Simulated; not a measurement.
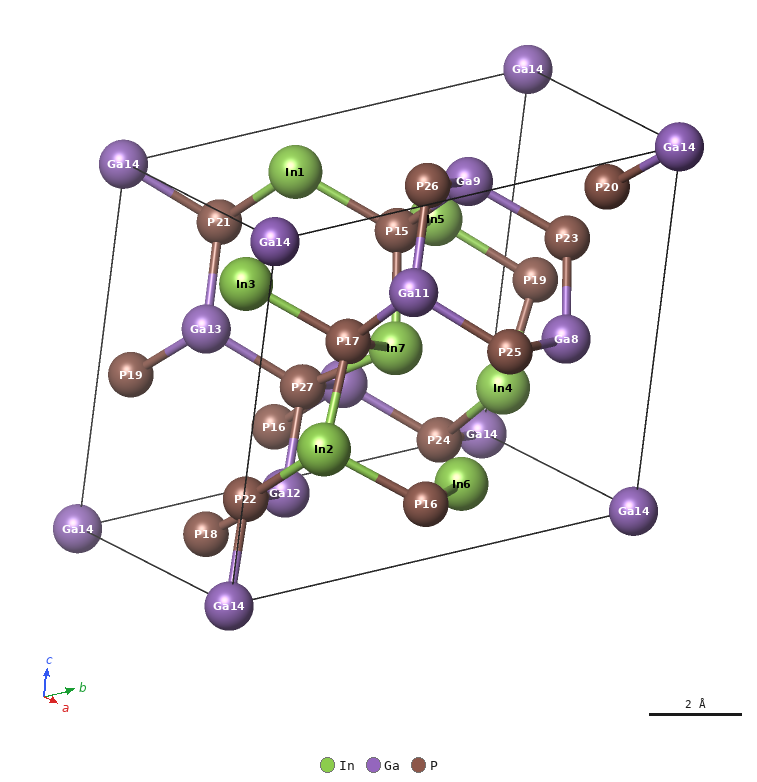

Figure 1. The structure as given in the input (ball-and-stick view of the cell of the calculation, seen slightly off an axis; atoms are numbered from 1 in the order of the input). An atom can appear more than once, as a periodic image.

## Run report: In7Ga7P13 (charge +1), geometry relaxation (part 1 of 3)

- system: In7Ga7P13 (defect cell, 27 atoms in the cell, total charge +1)
- method: DFT PBE, scalar-relativistic, plane waves, PAW, no spin polarisation

The structure derives from a Materials Project entry. It belongs to a series of runs on one base structure; here: P vacancy (site a), charge +1, atoms relaxed at the host's cell. Figures and captions count atoms from 1; the log counts them from 0 in places.

Input:
```yaml
crystal:
  lattice:
    - [6.0800048153, -1.1700974722, -6.6453272007]
    - [-4.0533365435, -4.680389889, -6.6453272007]
    - [-2.0266682718, 5.8504873613, -6.6453272007]
  atoms:
    - { symbol: In, position: [0.2160691674, 0.3491411903, 0.9303328188] }
    - { symbol: In, position: [0.935898625, 0.2153874313, 0.3565100939] }
    - { symbol: In, position: [0.63932141, 0.0857333609, 0.7813603969] }
    - { symbol: In, position: [0.3860686678, 0.8775677253, 0.2370190967] }
    - { symbol: In, position: [0.0692825872, 0.7816475014, 0.6567432507] }
    - { symbol: In, position: [0.7468515201, 0.6542718459, 0.1077572327] }
    - { symbol: In, position: [0.4976135774, 0.5453031342, 0.4552885102] }
    - { symbol: Ga, position: [0.7364460177, 0.8785146745, 0.4442856013] }
    - { symbol: Ga, position: [0.4286055534, 0.7057220622, 0.8563535972] }
    - { symbol: Ga, position: [0.1427658693, 0.5685600124, 0.2768046539] }
    - { symbol: Ga, position: [0.8513517446, 0.4282207703, 0.7135119646] }
    - { symbol: Ga, position: [0.5645870404, 0.2827697176, 0.1405466021] }
    - { symbol: Ga, position: [0.284876427, 0.1440989478, 0.5672660252] }
    - { symbol: Ga, position: [1.0022455857, 0.9964507006, 0.9977562111] }
    - { symbol: P, position: [0.3174466306, 0.5863593109, 0.729154902] }
    - { symbol: P, position: [0.012082684, 0.4608917552, 0.1585807564] }
    - { symbol: P, position: [0.7261634186, 0.3284729667, 0.5788957204] }
    - { symbol: P, position: [0.4481795005, 0.1422582148, 0.0394180728] }
    - { symbol: P, position: [0.1719943804, 0.0130880656, 0.4520480449] }
    - { symbol: P, position: [0.8680499181, 0.8802395492, 0.8895169887] }
    - { symbol: P, position: [0.0827860641, 0.2264219004, 0.7962417544] }
    - { symbol: P, position: [0.8005786286, 0.0872227506, 0.2244519586] }
    - { symbol: P, position: [0.5123429928, 0.9414845185, 0.656952274] }
    - { symbol: P, position: [0.2313201485, 0.7955204026, 0.0823318008] }
    - { symbol: P, position: [0.9458005811, 0.653639657, 0.512886448] }
    - { symbol: P, position: [0.6547797854, 0.5102737337, 0.9440746655] }
    - { symbol: P, position: [0.3695208929, 0.373243949, 0.3664457617] }
  host:
    lattice:
      - [2.0266682718, 1.1700974722, 6.6453272007]
      - [-2.0266682718, 1.1700974722, 6.6453272007]
      - [0.0, -2.3401949445, 6.6453272007]
    atoms:
      - { symbol: In, position: [0.5005253616, 0.5005253616, 0.5005253616] }
      - { symbol: Ga, position: [0.0002193312, 0.0002193312, 0.0002193312] }
      - { symbol: P, position: [0.1194909212, 0.1194909212, 0.1194909212] }
      - { symbol: P, position: [0.629763386, 0.629763386, 0.629763386] }
total_charge: 1
basis:
  ecutwfc: 420
  xc_grid: 2
kpoints:
  mp_grid: { grid: [2, 2, 2], shift: [0.5, 0.5, 0.5] }
hamiltonian:
  xc: pbe
scf:
  occupations: { method: gaussian, width: 0.01 }
output:
  forces: true
  stress: false
  eigenvalues: true
  charged_corrections:
    defect_position: [0.59479479, 0.73765194, 0.30908051]
    epsilon: [[14.5266, 0.0, 0.0], [0.0, 14.5266, 0.0], [0.0, 0.0, 14.0868]]
  write_density: true
  write_potential: true
  elf: true
  volumetric_format: npy
relax:
  adjacent_minimum: "off"
  f_tol: 0.025
  max_steps: 45
```

Run as:
```bash
dft run input.yaml --threads 4 --pin off --max-ram 10240MiB --backend cpu --events-out ev --progress --plain --runs-dir out
```

Output:
```
Engine: dft, aarch64-unknown-linux-gnu
Pseudopotentials: kind: paw
Pseudopotential: In, paw, valence charge 13, recommended cutoff 420 eV (normal), In.paw
Pseudopotential: Ga, paw, valence charge 13, recommended cutoff 420 eV (normal), Ga.paw
Pseudopotential: P, paw, valence charge 5, recommended cutoff 420 eV (normal), P.paw
Functional definition: PBE
  parameter kappa = 0.804
  parameter beta = 0.06672455060314922
  exchange = pbe_x(kappa = kappa, mu = beta*pi^2/3)
  correlation = pbe_c(beta = beta)
Crystal: 27 atoms, lattice volume = 661.866 Å³
Basis set: ecut = 420 eV, 12899 PW (Γ), exchange–correlation on 128×128×128 points (8 copies of the dense FFT grid, shifted against one another)
Bands: 150, of which v1, the nominal top of the filled ones, is band 123 counted from 1 (122 counted from 0)
Symmetry: 1 space group operations
Space group: P1 (ITA 1), of the structure as read, at distance tolerance 8.7e-5 Å
k-points: 4 of 8 (time reversal used)
Non-local potential: In, projectors of the file, l = 0: 2, l = 1: 2, l = 2: 2, l = 3: 2
Non-local potential: Ga, projectors of the file, l = 0: 2, l = 1: 2, l = 2: 3, l = 3: 1
Non-local potential: P, projectors of the file, l = 0: 2, l = 1: 2, l = 2: 2
PAW form: soft (Blöchl's): semilocal exchange-correlation on the pseudo side does not see the compensation charge
PAW one-centre angular grid: In, 590 points (default); XC on 64 Gauss nodes
PAW one-centre angular grid: Ga, 590 points (default); XC on 64 Gauss nodes
PAW one-centre angular grid: P, 110 points (default); XC on 64 Gauss nodes
Initial density: superposition of atomic densities (neutral atoms scaled as one to the charged cell's electrons: chi_scale 0, normalization atom), corrected by the library's trained network
Initial wavefunctions: pseudopotential atomic-orbital guess
Functional: x = pbe(κ = 0.804, μ = 0.2195149727645171), c = pbe(β = 0.06672455060314922)
SCF iter   1: F=—  HF=-75503.476152 eV  |F-HF|=—  |Δ(HF+E_count)|=         —  Δρ=1.16e-2  dr2=9.04e-1  ethr=1.77e-3  ⟨swp⟩=7.2  Hψ=2490  notcnv=0  defer=15
preconditioner: auto → Resta (q_TF=auto, 2.313 Å⁻¹)  ε∞=3.8  [insulator: Δε(μ)=1.124 eV  Ē_g=13.616 eV  σ=0.010 eV  W_gap=1.00  n_scr=142 (ndim 8)  ℏωp=22.6 eV  f_vac=0.018  D(μ)=0.00/eV (n_scr^D=0)  ε∞_Penn≈3.8]
SCF iter   2: F=—  HF=-75503.147720 eV  |F-HF|=—  |Δ(HF+E_count)|=   3.28e-1  Δρ=2.48e-3  dr2=6.57e-2  ethr=3.67e-4  ⟨swp⟩=2.0  Hψ=1204  notcnv=0  defer=88
SCF iter   3: F=—  HF=-75503.109046 eV  |F-HF|=—  |Δ(HF+E_count)|=   3.87e-2  Δρ=1.67e-3  dr2=2.21e-2  ethr=2.67e-5  ⟨swp⟩=3.0  Hψ=1044  notcnv=0  defer=88
SCF iter   4: F=—  HF=-75503.103390 eV  |F-HF|=—  |Δ(HF+E_count)|=   5.66e-3  Δρ=4.46e-4  dr2=1.66e-3  ethr=8.97e-6  ⟨swp⟩=3.0  Hψ=1037  notcnv=0  defer=88
SCF iter   5: F=—  HF=-75503.104709 eV  |F-HF|=—  |Δ(HF+E_count)|=   1.32e-3  Δρ=2.08e-4  dr2=2.42e-4  ethr=6.73e-7  ⟨swp⟩=2.0  Hψ=1046  notcnv=0  defer=88
SCF iter   6: F=—  HF=-75503.104779 eV  |F-HF|=—  |Δ(HF+E_count)|=   7.03e-5  Δρ=4.70e-5  dr2=3.89e-5  ethr=9.83e-8  ⟨swp⟩=2.0  Hψ=1047  notcnv=0  defer=88
SCF iter   7: F=-75503.104781 eV  HF=-75503.104779 eV  |F-HF|=2.22e-6  |Δ(HF+E_count)|=   6.25e-7  Δρ=1.99e-5  dr2=3.86e-6  ethr=6.35e-9  ⟨swp⟩=23.0  Hψ=6548  notcnv=0
SCF 1 converged in 7 iterations: F = -75503.104781 eV  dr2 = 3.86e-6
  greatest PAW one-centre occupation: 0.995 electrons in one spin orbital (limit 2), on the Ga atom at site 7 (counted from 0), in its partial waves of l = 2
relax step   1: F+E_penalty+E_count = -75503.10478086 eV  Δ(F+E_penalty+E_count) = +0.000e0 eV  max|allowed force component| = 4.766e-1 eV/Å  Δτ_max = 0.0000 Å  (7 SCF iters, dr2 threshold 1.56e-5 eV, accepted)
Initial density: handed on by an earlier stage of this run
Initial wavefunctions: those handed on with the density
iter 1 solved again at ethr=7.88e-5 eV; its pass at ethr=3.10e-3 eV (dr2=1.94e-1 eV) is discarded
SCF iter   1: F=—  HF=-75503.282278 eV  |F-HF|=—  |Δ(HF+E_count)|=         —  Δρ=6.66e-3  dr2=1.99e-1  ethr=7.88e-5  ⟨swp⟩=2.0  Hψ=2200  notcnv=0  defer=86
preconditioner: auto → Resta (q_TF=auto, 2.313 Å⁻¹)  ε∞=3.9  [insulator: Δε(μ)=1.357 eV  Ē_g=13.322 eV  σ=0.010 eV  W_gap=1.00  n_scr=142 (ndim 8)  ℏωp=22.6 eV  f_vac=0.016  D(μ)=0.00/eV (n_scr^D=0)  ε∞_Penn≈3.9]
SCF iter   2: F=—  HF=-75503.224619 eV  |F-HF|=—  |Δ(HF+E_count)|=   5.77e-2  Δρ=2.76e-3  dr2=2.84e-2  ethr=7.88e-5  ⟨swp⟩=3.0  Hψ=897  notcnv=0  defer=86
SCF iter   3: F=—  HF=-75503.219176 eV  |F-HF|=—  |Δ(HF+E_count)|=   5.44e-3  Δρ=7.15e-4  dr2=3.31e-3  ethr=1.16e-5  ⟨swp⟩=3.0  Hψ=907  notcnv=0  defer=86
SCF iter   4: F=—  HF=-75503.219702 eV  |F-HF|=—  |Δ(HF+E_count)|=   5.26e-4  Δρ=2.23e-4  dr2=3.84e-4  ethr=1.35e-6  ⟨swp⟩=2.0  Hψ=1114  notcnv=0  defer=86
SCF iter   5: F=—  HF=-75503.219485 eV  |F-HF|=—  |Δ(HF+E_count)|=   2.17e-4  Δρ=7.99e-5  dr2=4.94e-5  ethr=1.56e-7  ⟨swp⟩=2.0  Hψ=1006  notcnv=0  defer=86
SCF iter   6: F=-75503.219508 eV  HF=-75503.219503 eV  |F-HF|=4.29e-6  |Δ(HF+E_count)|=   1.88e-5  Δρ=2.80e-5  dr2=7.97e-6  ethr=5.77e-9  ⟨swp⟩=21.0  Hψ=6424  notcnv=0
SCF 2 converged in 6 iterations: F = -75503.219508 eV  dr2 = 7.97e-6
relax step   2: F+E_penalty+E_count = -75503.21950768 eV  Δ(F+E_penalty+E_count) = -1.147e-1 eV  max|allowed force component| = 2.550e-1 eV/Å  Δτ_max = 0.1905 Å  (6 SCF iters, dr2 threshold 1.42e-5 eV, accepted)
SCF iter   1: F=—  HF=-75503.258998 eV  |F-HF|=—  |Δ(HF+E_count)|=         —  Δρ=2.02e-3  dr2=1.74e-2  ethr=6.86e-5  ⟨swp⟩=4.2  Hψ=1246  notcnv=0  defer=86
preconditioner: auto → Resta (q_TF=auto, 2.313 Å⁻¹)  ε∞=3.9  [insulator: Δε(μ)=1.318 eV  Ē_g=13.309 eV  σ=0.010 eV  W_gap=1.00  n_scr=142 (ndim 8)  ℏωp=22.6 eV  f_vac=0.016  D(μ)=0.00/eV (n_scr^D=0)  ε∞_Penn≈3.9]
SCF iter   2: F=—  HF=-75503.254078 eV  |F-HF|=—  |Δ(HF+E_count)|=   4.92e-3  Δρ=8.47e-4  dr2=2.52e-3  ethr=7.07e-6  ⟨swp⟩=3.0  Hψ=1075  notcnv=0  defer=86
SCF iter   3: F=—  HF=-75503.253939 eV  |F-HF|=—  |Δ(HF+E_count)|=   1.38e-4  Δρ=2.26e-4  dr2=3.11e-4  ethr=1.03e-6  ⟨swp⟩=2.0  Hψ=878  notcnv=0  defer=86
SCF iter   4: F=—  HF=-75503.253950 eV  |F-HF|=—  |Δ(HF+E_count)|=   1.04e-5  Δρ=7.17e-5  dr2=4.03e-5  ethr=1.26e-7  ⟨swp⟩=2.0  Hψ=1006  notcnv=0  defer=86
SCF iter   5: F=—  HF=-75503.253928 eV  |F-HF|=—  |Δ(HF+E_count)|=   2.19e-5  Δρ=2.53e-5  dr2=4.73e-6  ethr=1.64e-8  ⟨swp⟩=2.0  Hψ=1006  notcnv=0  defer=86
SCF iter   6: F=-75503.253930 eV  HF=-75503.253929 eV  |F-HF|=5.21e-7  |Δ(HF+E_count)|=   1.35e-6  Δρ=8.93e-6  dr2=7.47e-7  ethr=1.65e-9  ⟨swp⟩=20.0  Hψ=6049  notcnv=0
SCF 3 converged in 6 iterations: F = -75503.253930 eV  dr2 = 7.47e-7
relax step   3: F+E_penalty+E_count = -75503.25392959 eV  Δ(F+E_penalty+E_count) = -3.442e-2 eV  max|allowed force component| = 7.317e-2 eV/Å  Δτ_max = 0.0550 Å  (6 SCF iters, dr2 threshold 4.07e-6 eV, accepted)
SCF iter   1: F=—  HF=-75503.259296 eV  |F-HF|=—  |Δ(HF+E_count)|=         —  Δρ=1.37e-3  dr2=7.73e-3  ethr=3.78e-5  ⟨swp⟩=4.0  Hψ=1241  notcnv=0  defer=86
preconditioner: auto → Resta (q_TF=auto, 2.313 Å⁻¹)  ε∞=3.9  [insulator: Δε(μ)=1.322 eV  Ē_g=13.306 eV  σ=0.010 eV  W_gap=1.00  n_scr=142 (ndim 8)  ℏωp=22.6 eV  f_vac=0.016  D(μ)=0.00/eV (n_scr^D=0)  ε∞_Penn≈3.9]
SCF iter   2: F=—  HF=-75503.257533 eV  |F-HF|=—  |Δ(HF+E_count)|=   1.76e-3  Δρ=6.20e-4  dr2=1.28e-3  ethr=3.14e-6  ⟨swp⟩=2.0  Hψ=1058  notcnv=0  defer=86
SCF iter   3: F=—  HF=-75503.257432 eV  |F-HF|=—  |Δ(HF+E_count)|=   1.01e-4  Δρ=1.45e-4  dr2=1.12e-4  ethr=5.19e-7  ⟨swp⟩=2.0  Hψ=863  notcnv=0  defer=86
SCF iter   4: F=—  HF=-75503.257433 eV  |F-HF|=—  |Δ(HF+E_count)|=   1.09e-6  Δρ=3.32e-5  dr2=1.54e-5  ethr=4.55e-8  ⟨swp⟩=2.0  Hψ=954  notcnv=0  defer=86
SCF iter   5: F=—  HF=-75503.257772 eV  |F-HF|=—  |Δ(HF+E_count)|=   3.39e-4  Δρ=1.30e-5  dr2=1.41e-6  ethr=6.25e-9  ⟨swp⟩=2.5  Hψ=988  notcnv=0  defer=86
SCF iter   6: F=—  HF=-75503.257772 eV  |F-HF|=—  |Δ(HF+E_count)|=   1.03e-7  Δρ=4.93e-6  dr2=1.89e-7  ethr=5.72e-10  ⟨swp⟩=2.2  Hψ=1000  notcnv=0  defer=86
SCF iter   7: F=-75503.257772 eV  HF=-75503.257772 eV  |F-HF|=2.15e-8  |Δ(HF+E_count)|=   9.17e-8  Δρ=1.82e-6  dr2=3.13e-8  ethr=4.07e-11  ⟨swp⟩=19.0  Hψ=4849  notcnv=0
SCF 4 converged in 7 iterations: F = -75503.257772 eV  dr2 = 3.13e-8
relax step   4: F+E_penalty+E_count = -75503.25777246 eV  Δ(F+E_penalty+E_count) = -3.843e-3 eV  max|allowed force component| = 1.280e-2 eV/Å  Δτ_max = 0.0313 Å  (7 SCF iters, accepted)
```

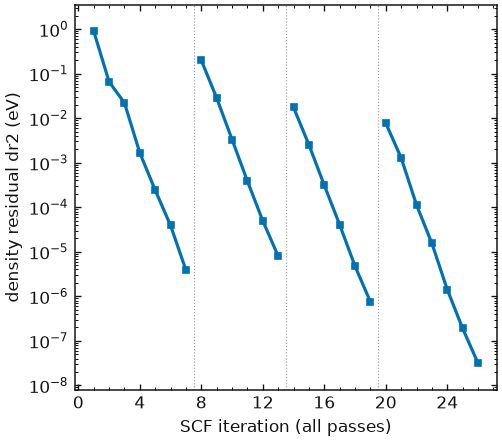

Figure 2. Convergence of the self-consistent field: density residual dr2 against the SCF iteration. The dotted lines part the SCF passes of the relaxation: geometry steps, rejected trials and re-solves on a re-selected basis. The passes take 7, 6, 6 and 7 iterations.

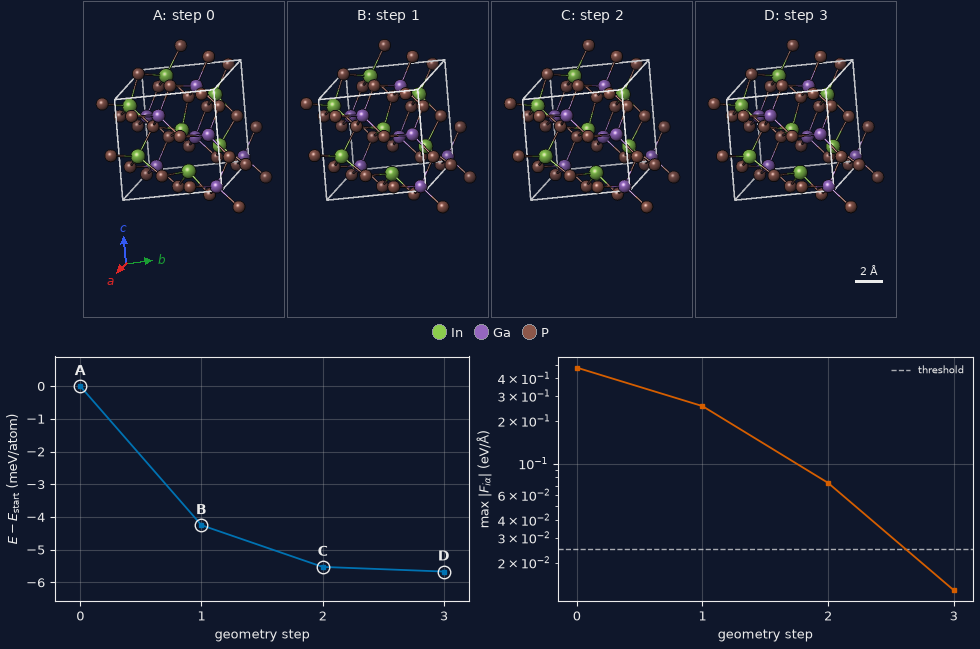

Figure 3. Frames of the relaxation (ball-and-stick view of the cell of the calculation (origin shifted), with bonded neighbours outside it, seen slightly off an axis) above the curves, on which the letters mark them (the first geometry is step 0 here and step 1 in the log).

Time and hardware: the PBE relaxation behind this (27 atoms in its input) took 88 s (wall time) on 4 threads of Arm Neoverse V1, with a peak memory of 2.1 GiB. The machine was shared, and the program was a development build.
